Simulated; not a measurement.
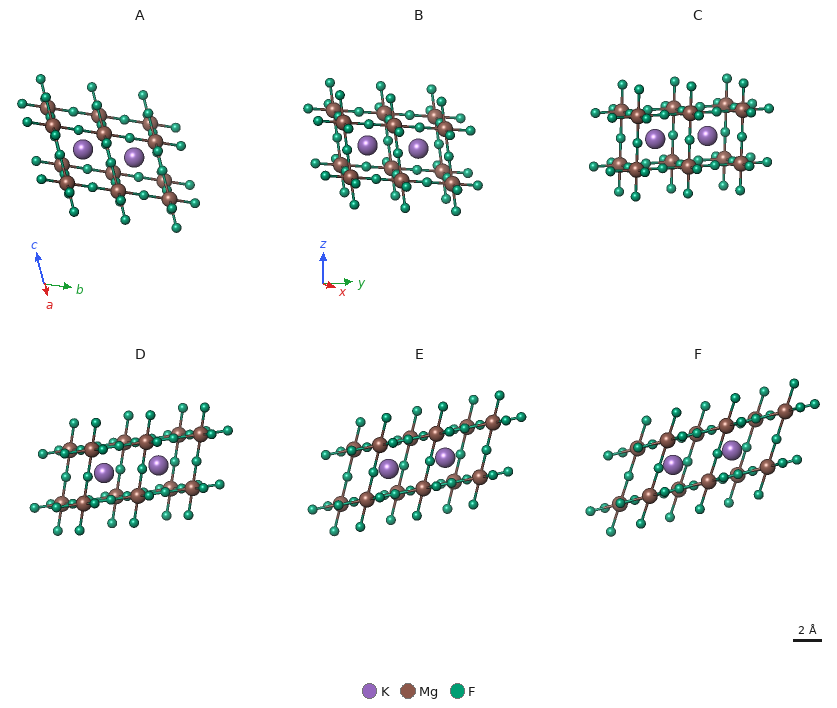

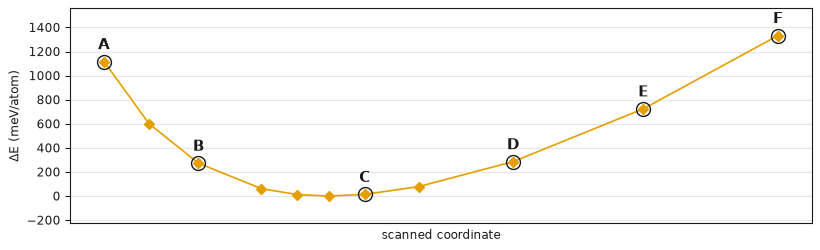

Frames of a one-coordinate scan of solid KMgF3 (Pm-3m). x, y and z are the Cartesian axes of the input. A ball-and-stick model of the cell of the calculation, repeated 1 × 2 × 1 with one cell outlined, seen slightly off an axis.

The calculation used an electronic-structure code, DFT LDA, scalar-relativistic, plane waves, PAW. Set-up: plane-wave cutoff 420 eV; k-point mesh 6 × 6 × 6; occupations gaussian; smearing width 0.05 eV; no spin polarisation. Energies (free energies at the smearing named) are counted from the cell as listed in its source, which wasn't relaxed.

Question: What is being scanned?

Answer: The ratio of the cell's length along [111] to its lengths across, counted as 1 for the reference, is changed at fixed volume (a trigonal path), with the atoms kept at their fractional coordinates. In the frames the relative ratio is 0.50 (A), 0.71 (B), 1.08 (C), 1.41 (D), 1.70 (E), 2.00 (F). Of the computed points the lowest is at the relative ratio 1.00, 0 meV/atom. The end points stand at 1117 meV/atom (0.50) and 1333 meV/atom (2.00). The unrelaxed reference is under a pressure of −4.5 GPa. The distortion takes the space group from Pm-3m to R-3m. At the relative ratio 2.00 the cell of the drawing goes a 3.986 → 4.474 Å, b 3.986 → 4.474 Å, c 3.986 → 4.474 Å, α 90.0° → 60.0°, β 90.0° → 60.0°, γ 90.0° → 60.0°.

Time and hardware: 11 of the runs behind this (LDA single point; inputs of 5 atoms) took 2.1 to 2.8 s of wall time each (median 2.4 s), on one thread (processor not recorded). Launch command: `dft run input.yaml --threads 1 --pin off --max-ram 1228MiB --backend cpu --events-out ev --progress --plain --runs-dir out`. The program was a development build.
